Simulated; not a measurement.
Read the following structure.

```yaml
crystal:
  lattice:
    - [4.73735, 0.00000, 0.00000]
    - [0.00000, 4.73735, 0.00000]
    - [0.00000, 0.00000, 3.18640]
  atoms:
    - { symbol: Sn, position: [0.50000, 0.50000, 0.50000] }
    - { symbol: Sn, position: [0.00000, 0.00000, 0.00000] }
    - { symbol: O, position: [0.80562, 0.80562, 0.50000] }
    - { symbol: O, position: [0.69438, 0.30562, 0.00000] }
    - { symbol: O, position: [0.19438, 0.19438, 0.50000] }
    - { symbol: O, position: [0.30562, 0.69438, 0.00000] }
```

### Describe the structure that this file defines.

Chemical formula SnO2. The atoms follow space group P4_2/mnm (No. 136); the Bravais lattice is primitive tetragonal. This arrangement goes by the name rutile. The cell has 6 atoms, namely 2 Sn, 4 O. Sn is coordinated by six O in a distorted octahedral arrangement at 2.05 to 2.06 Å. The neighbours of O are three Sn at 2.05 to 2.06 Å. The bonds build a three-dimensional framework.

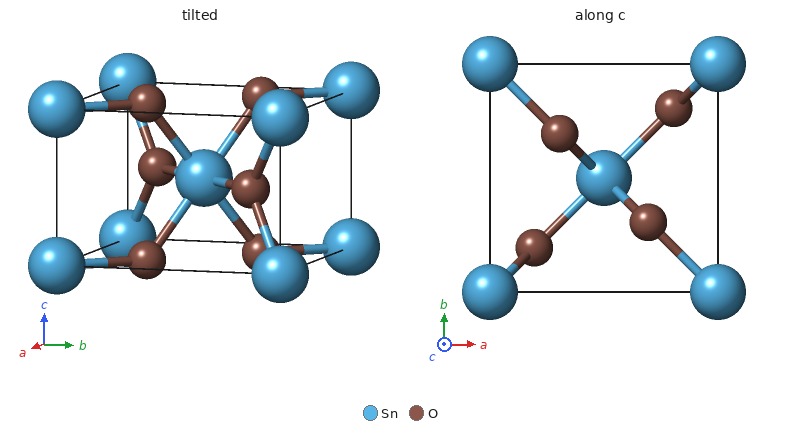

Drawn in the ball-and-stick manner and seen slightly off an axis and along the c axis. One conventional unit cell is framed, with atoms on its boundary repeated.

Provenance: a measured structure from the Crystallography Open Database. Earlier steps of the study may have refined or changed the cell and positions. The program was used for an electronic-structure calculation on it.

At this level of theory the cell isn't at rest (compressed, at 11 GPa), so its distances can differ from those at equilibrium, the more so the softer the solid.

Cost: the PBE single point behind this (18 atoms in its input) needed 2.2 s of wall time on 4 threads (processor not recorded). Command: `dft run input.yaml --threads 4 --pin off --max-ram 5120MiB --backend cpu --events-out ev --progress --plain --runs-dir out`. The program was a development build.
